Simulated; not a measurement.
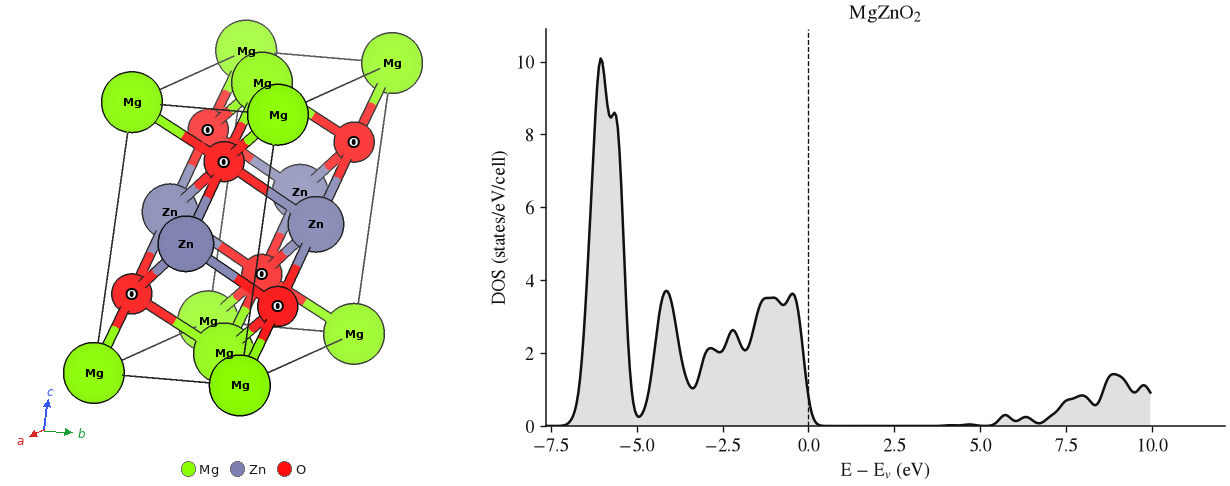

Density of states, beside the structure. Energies are counted from the top of the valence band. The curve is built from the levels of the k mesh with Gaussians 0.4 eV wide, which also blur the band edges.

Calculation on MgZnO2, space group C2/m, 4 atoms in the cell, uniaxial (y) strain +3.6%.

Method: DFT, HSE06, plane waves, PAW, no spin polarisation, 6×6×6 k mesh.

Question: Is there a gap at the Fermi level, and how wide?

Answer: There is a gap; over the k points computed it is 4.13 eV (indirect; the smallest direct gap is 4.50 eV).

Question: Where is the tallest peak of the filled states in the window?

Answer: Within the window shown, the tallest peak of the filled states lies 6.0 eV under the valence-band top, at about 10 states per eV and cell.

Question: How wide is the upper valence band?

Answer: The upper group of valence states starts about 6.8 eV under the valence-band top, with a gap beneath it; it holds about 22 electrons a cell.

The cell is at −6 GPa in this functional.

Cost: the HSE06 single point behind this (4 atoms in its input) took 4.9 min on 4 threads of Intel Xeon at 2.5 GHz (Skylake/Cascade Lake). Command: `dft run input.yaml --threads 4 --pin off --max-ram 4608MiB --backend cpu --events-out ev --progress --plain --runs-dir out`. The host was shared with other jobs. The program was a development build.
